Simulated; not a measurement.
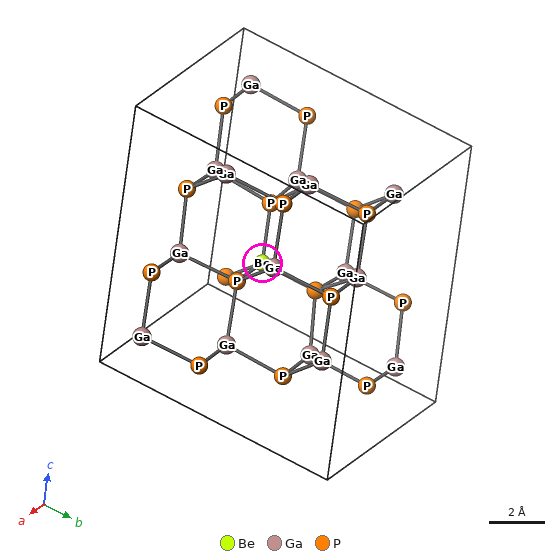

Drawn in the ball-and-stick manner and seen slightly off an axis. The supercell is drawn as a box. The host is GaP, in a cell of 32 sites, and the cell carries a charge of -1. A ring marks the defect's site.

How does this supercell depart from the perfect host?

Beryllium on a gallium site (a substitutional impurity). It is bonded to four P in a tetrahedral arrangement at about 2.2 Å.

The atoms were relaxed in the host's cell with the program, DFT PBE, scalar-relativistic, plane waves, PAW.

The PBE relaxation behind this (32 atoms in its input) took 24 s on 8 threads of Arm Neoverse N1, with a peak memory of 1.4 GiB. The machine was shared, and the program was a development build.
